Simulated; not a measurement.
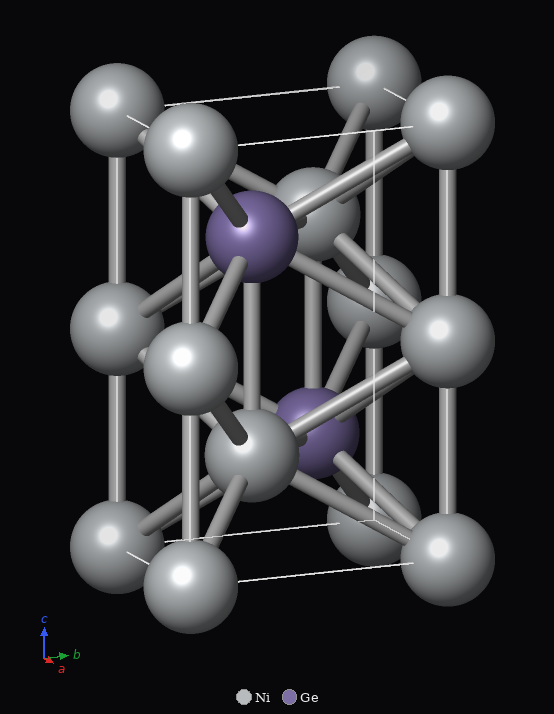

Ball-and-stick drawing of the structure, looking slightly off an axis. One conventional unit cell is framed, with atoms on its boundary repeated. Cell: a = 3.98 Å, b = 3.98 Å, c = 5.04 Å, α = 90.00°, β = 90.00°, γ = 120.00°.

The model was built from a structure listed in the Materials Project. Earlier steps of the study, as a rule a relaxation of our own, may have changed the cell and positions, so they can lie some per cent off the listed ones. The program was used for an electronic-structure calculation on it.

### Give a description of the structure.

Chemical formula Ni2Ge. The atoms follow space group P6_3/mmc (No. 194); the Bravais lattice is primitive hexagonal. The arrangement is known as Ni₂In type. Content of the cell: 4 Ni, 2 Ge (Z = 2). Ge bonds to eleven Ni at about 2.3 to 2.6 Å. Ni takes two kinds of site: 2d with six Ni and five Ge (about 2.6 Å to Ni, 2.3 to 2.5 Å to Ge); 2a with eight Ni and six Ge (about 2.5 to 2.6 Å to Ni, 2.6 Å to Ge). The bonds build a three-dimensional framework.

Theory: DFT r2SCAN, scalar-relativistic, plane waves, PAW. Numerical settings: a plane-wave cutoff of 500 eV, a 12×12×8 k-point mesh, Gaussian smearing of 0.1 eV, no spin polarisation (a spin-restricted run, not always the ground state).

### What is the band gap, if any?

A metal: bands cross the Fermi level.

### Predict the Bader charges.

Ni -0.20 to +0.03 e; Ge +0.16 e.

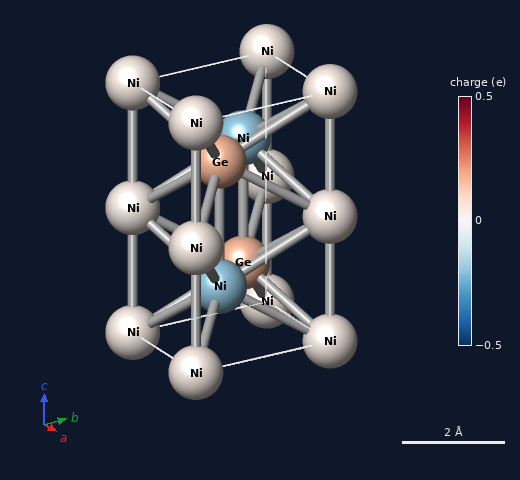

The atoms coloured by those charges. The run's cell of 6 atoms is drawn.

### Is this the optimised geometry for these settings?

Yes. All forces vanish to within 0.01 eV/Å. The pressure is 0.0 GPa, close to zero.

Cost: the r2SCAN single point behind this (6 atoms in its input) took 8.9 min (wall time) on one thread of AMD EPYC (Zen 3), with a peak memory of 1.1 GiB. Command: `dft run input.yaml --threads 1 --pin off --max-ram 2560MiB --backend cpu --events-out ev --progress --plain --runs-dir out`. The host was shared, and the program was a development build.
